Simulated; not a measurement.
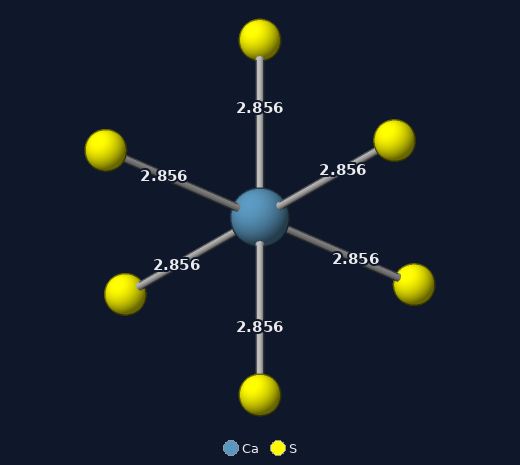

The surroundings of site Ca1 (at 0.000, 0.000, 0.000) in CaS in space group Fm-3m, with bond lengths in Å.

Source of the atomic positions: coordinates from a relaxation with the program, DFT PBE, scalar-relativistic, plane waves, PAW.

```
Ca S
1.0
     5.71206    0.00000    0.00000
     0.00000    5.71206    0.00000
     0.00000    0.00000    5.71206
Ca S
4 4
Direct
  0.00000 0.00000 0.00000
  0.00000 0.50000 0.50000
  0.50000 0.00000 0.50000
  0.50000 0.50000 0.00000
  0.50000 0.00000 0.00000
  0.50000 0.50000 0.50000
  0.00000 0.00000 0.50000
  0.00000 0.50000 0.00000
```

Bond valence s = exp((R0 − d)/b), R0 fitted to published crystal structures with b = 0.37 Å; R0 in Å: Ca2+–S 2.448.

Calculate the bond-valence sum of Ca1 from the bonds drawn.

Answer. 6 × 0.332 = 1.99 v.u., against a formal valence of 2: a close match.

And over the whole structure?

Answer.
| site | x, y, z | formal valence | bond-valence sum | difference |
| --- | --- | --- | --- | --- |
| Ca1 | 0.000, 0.000, 0.000 | +2 | 2.00 | 0.00 |
| S1 | 0.500, 0.000, 0.000 | −2 | 2.00 | 0.00 |

These sums include all anions within 5 Å. The global instability index (root mean square of the differences over all atoms) is 0.00 v.u.: little strain. Cells relaxed with PBE tend to have slightly long bonds, which would lower such sums; a cell held at other lengths needn't follow.

Time and hardware: a run of the PBE cell relaxation behind this (2 atoms in its input) took 3.8 s of wall time on one thread of Arm Neoverse V2. Command: `dft run input.yaml --threads 1 --pin off --max-ram 2560MiB --backend cpu --events-out ev --progress --plain --runs-dir out`. The host was shared with other jobs. The program was a development build.
